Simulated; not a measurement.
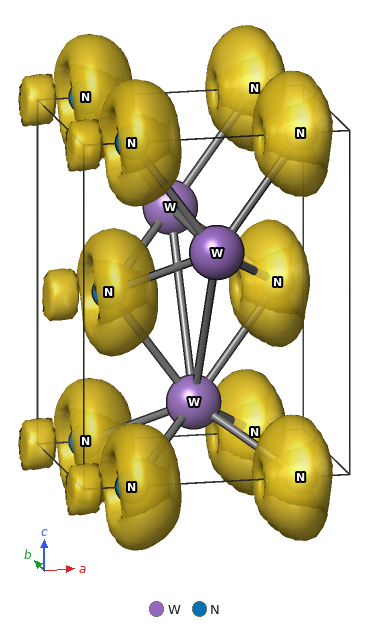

Figure 1: WN₂. Isosurface of the electron localisation function at 0.7 (yellow), seen slightly off an axis. Core shells and regions of very low density are left out. Sticks mark near contacts.

Space group Amm2; a structure from a database of computed crystals, not necessarily the ambient phase; changed on purpose from its base cell (mode 4 frozen in at +0.000 Å, normal strain along x -0.0233); computed pressure about 8 GPa in this cell; PAW files of the earlier set (soft_1).

These are results of an electronic-structure code, DFT PBE, scalar-relativistic, plane waves, PAW, not measurements.

```
W N
1.0
     0.00000    0.00000    3.91235
     2.85723    0.00000    0.00000
     0.00000    5.06693    0.00000
W N
2 4
Direct
  0.50000 0.50000 0.16667
  0.50000 0.00000 0.66667
  0.81824 0.00000 0.00000
  0.81824 0.50000 0.50000
  0.18176 0.00000 0.00000
  0.18176 0.50000 0.50000
```

What do the ELF domains correspond to?

The surface consists of two regions between bonded N–N atoms (shared pairs) and four regions wrapped around N (the valence shell of each), counted in one cell of 6 atoms. Regions shared between cells count once. Profiles from the grid: N–N (1.42 Å): the ELF peaks at about 0.85 between the atoms; a shared electron pair. W–N (2.07 Å): the ELF peaks at about 0.85 in the valence shell of N, 0.6 Å from its nucleus, and is about 0.25 at the midpoint.

Does the calculation make it a metal, or give it a gap?

It is gapped, with a Kohn–Sham gap of 1.1 eV at the computed k-points (the band edges may lie off the mesh, which would make the gap smaller).

The PBE single point behind this (3 atoms in its input) took 29 s (wall time) on one thread of Arm Neoverse N1, with a peak memory of 0.4 GiB. Command: `dft run input.yaml --threads 1 --pin off --max-ram 2048MiB --backend cpu --events-out ev --progress --plain --runs-dir out`. The host was shared, and the program was a development build.
